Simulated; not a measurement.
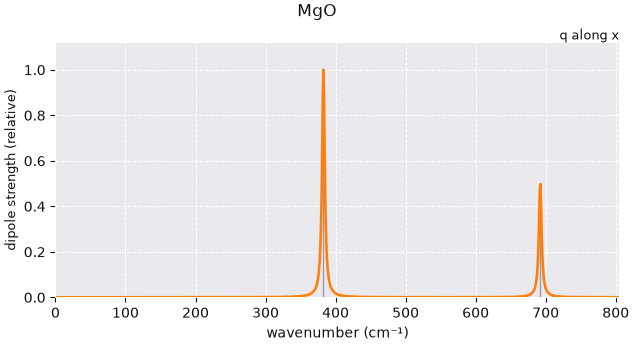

The plot gives the computed polar optical modes, transverse and longitudinal, approaching the zone centre along x for MgO, space group Fm-3m (No. 225). Lines are broadened by Lorentzians of 4.6 cm⁻¹ full width; the spectrum is scaled to its strongest line.

The given structure:
```cif
data_structure
_symmetry_space_group_name_H-M 'P 1'
_symmetry_Int_Tables_number 1
_cell_length_a 2.9886
_cell_length_b 2.9886
_cell_length_c 2.9886
_cell_angle_alpha 60.000
_cell_angle_beta 60.000
_cell_angle_gamma 60.000
_cell_volume 18.87
loop_
_atom_site_label
_atom_site_type_symbol
_atom_site_fract_x
_atom_site_fract_y
_atom_site_fract_z
_atom_site_occupancy
Mg1 Mg 0.00000 0.00000 0.00000 1
O1 O 0.50000 0.50000 0.50000 1
```

Calculation: optical phonons of an insulator on the approach to the zone centre along x, y and z with the field of polar modes, imaginary frequencies are negative; plane waves with PAW datasets. Level: PBE, no spin polarisation.

```json
{"setting": "wave cutoff", "value": "420 eV"}
{"setting": "k mesh", "value": "10×10×10"}
{"setting": "occupations", "value": "fixed"}
{"setting": "pressure", "value": "3 GPa"}
```

Question: Which of the stronger lines are transverse and which longitudinal?

Answer: The transverse (TO, twofold) lines lie at 382.6 and the longitudinal (LO) ones at 692.2 cm⁻¹, the same along x, y and z by the cubic symmetry.

The PBE phonon run behind this took 5.3 s of wall time on one thread of Intel Xeon 6975P-C (Granite Rapids), with a peak memory of 0.4 GiB. The command was `dft run input.yaml --threads 1 --pin off --max-ram 3072MiB --backend cpu --events-out ev --progress --plain --runs-dir out`. The host was shared, so the time is rough. The program was a development build.
